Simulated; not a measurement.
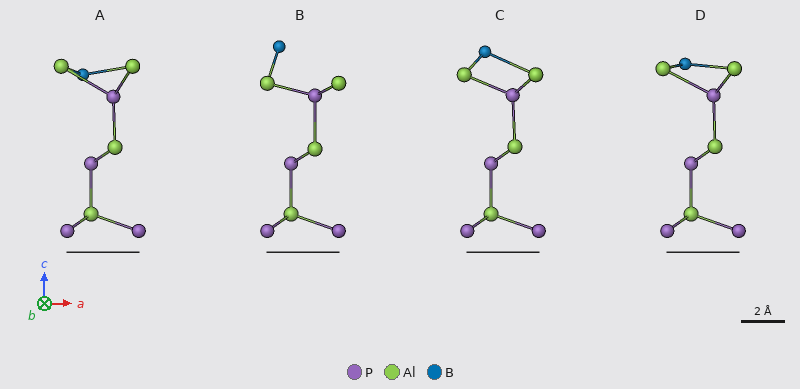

4 geometries from one constrained relaxation of a slab of composition Al₃BP₃ (cut from the F-43m phase), in shuffled order. A ball-and-stick model of the 1 × 2 repeat of the cell, outlined in the plane, without the vacuum, seen along the b axis.

Case: B put at a bridge P-P site. The slab is the (1 1 1) face of AlP with B on it. 3 atoms are held fixed.

All numbers below come from DFT r2SCAN, scalar-relativistic, plane waves, PAW. Set-up: plane-wave cutoff 500 eV; k-point mesh 9 × 9 × 1; occupations gaussian; smearing width 0.05 eV; collinear spin; dipole correction; atoms relaxed in a fixed cell; force threshold 0.03 eV/Å; at most 70 steps.

Question: Put them in the order of the run, from the start to the converged end.

Answer: B, C, D, A. They are steps 0, 4, 7, 12, at +1.570 eV per cell of the calculation, +0.803 eV per cell of the calculation, +0.281 eV per cell of the calculation relative to the last. The energy falls by 1.570 eV per cell of the calculation in 11 accepted moves (12 points after the start). The largest force component left free by the constraints goes from 1.2 to 0.015 eV/Å. 1 step only repeated the SCF at the same geometry. The B atom moves most: 1.36 Å at 15° to the normal (−c side). Largest moves by element: B 1.36 Å, Al 0.98 Å, P 0.16 Å. The lattice vectors keep their values. Among the contacts that change: Al–B 3.422 → 2.378 Å, B–P 3.006 → 2.251 Å, Al–P 2.310 → 2.856 Å, Al–P 2.507 → 2.380 Å. New near contacts form, among them: Al–B (3.42 → 2.38 Å). Among the angles between lasting bonds that change: Al–P–Al 104.5° → 124.4°, P–Al–B 137.5° → 130.7°, P–Al–P 106.9° → 110.6°. Cost: 16 min on 2 threads of AMD EPYC 7R43 64-Core Processor (Zen 3), on a shared host, peak memory 1.6 GiB.

Limits of the set-up: the periodic images lie only 3.9 Å apart, so the values are limited by the cell's size.
